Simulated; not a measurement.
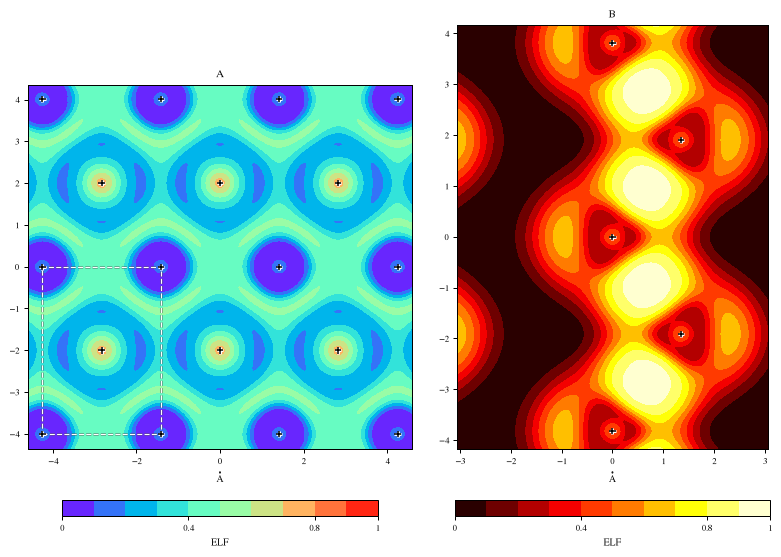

The electron localisation function of 2 systems, each on a plane through atoms (crosses mark nuclei in the plane).

The calculation used DFT LDA, scalar-relativistic, plane waves, PAW.

System 1: AlNi, the (101̄) plane of the conventional cell. Space group Pm-3m; a cell that goes back to a database of computed crystals (as listed there, or changed since), not necessarily the ambient phase; computed without spin polarisation.

System 2: Si, the (110) plane of the conventional cell. Space group Fd-3m; a cell that goes back to a database of computed crystals (as listed there, or changed since), not necessarily the ambient phase.

Match each panel to its system.

Answer. Panel A is system 1, AlNi: the plane holds Al and Ni. Al–Ni (2.45 Å): the ELF is about 0.40 at the midpoint. Panel B is system 2, Si: the plane holds Si. Si–Si (2.34 Å): the ELF peaks at about 0.95 between the atoms, as expected for a covalent bond.

Run times: of two timed runs behind this (LDA cell relaxation; inputs of 2 atoms), the shorter needed 0.52 s of wall time and the longer 21 s, on 4 to 8 threads of AMD EPYC (Zen 3) or AMD EPYC 9R45 (Zen 5). The hosts were shared, so the times are rough. The program was a development build.
